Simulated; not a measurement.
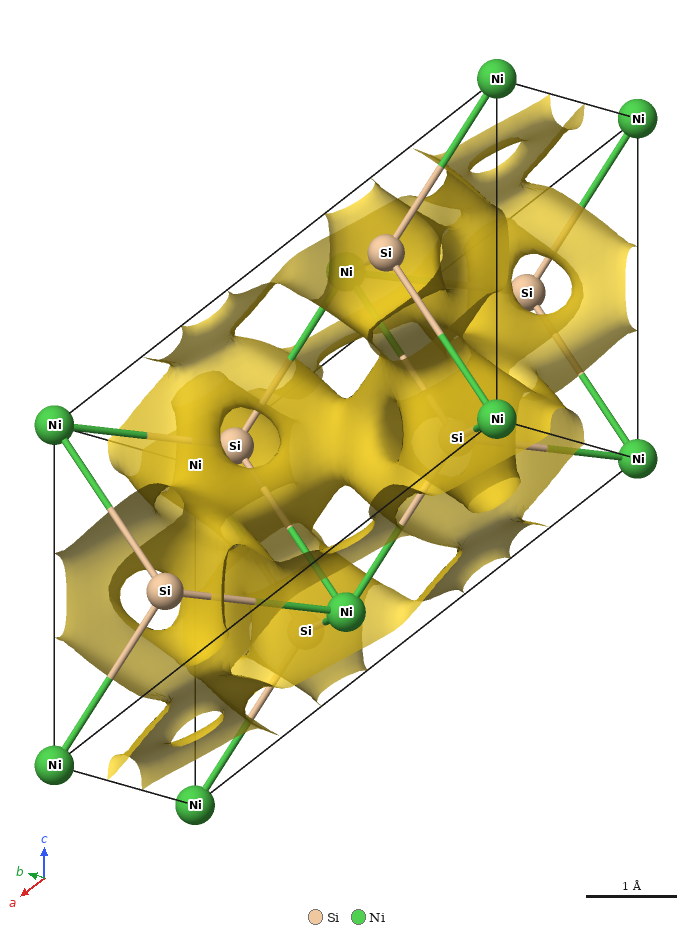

*Si2Ni. Isosurface of the ELF at 0.55 (yellow), seen at an oblique angle. Only the valence region is drawn (cores and ρ < 0.01 e/Å³ removed). Sticks mark near contacts.*

Space group C2/m; a cell that goes back to a database of computed crystals (as listed there, or changed since), not necessarily the ambient phase; computed without spin polarisation.

Level of theory: DFT PBE, scalar-relativistic, plane waves, PAW.

Core electrons are frozen (PAW), and the valence fields are smoothed inside the atomic spheres.

Identify the bonds, lone pairs and shells in this picture.

Answer. At this value the surface marks out one network that runs through the whole crystal, counted in one cell of 6 atoms. Any copies at cell faces, edges or corners count once. Profiles from the grid: Si–Ni (2.34 Å): the ELF peaks at about 0.80 in the valence shell of Si, 0.9 Å from its nucleus, and is about 0.55 at the midpoint. Si–Ni (2.38 Å): the ELF peaks at about 0.75 in the valence shell of Si, 0.9 Å from its nucleus, and is about 0.50 at the midpoint.

Cost: the PBE relaxation behind this (6 atoms in its input) needed 2.4 min of wall time on one thread of Arm Neoverse V1, with a peak memory of 0.7 GiB. The command was `dft run input.yaml --threads 1 --pin off --max-ram 2560MiB --backend cpu --events-out ev --progress --plain --runs-dir out`. The host was shared, and the program was a development build.
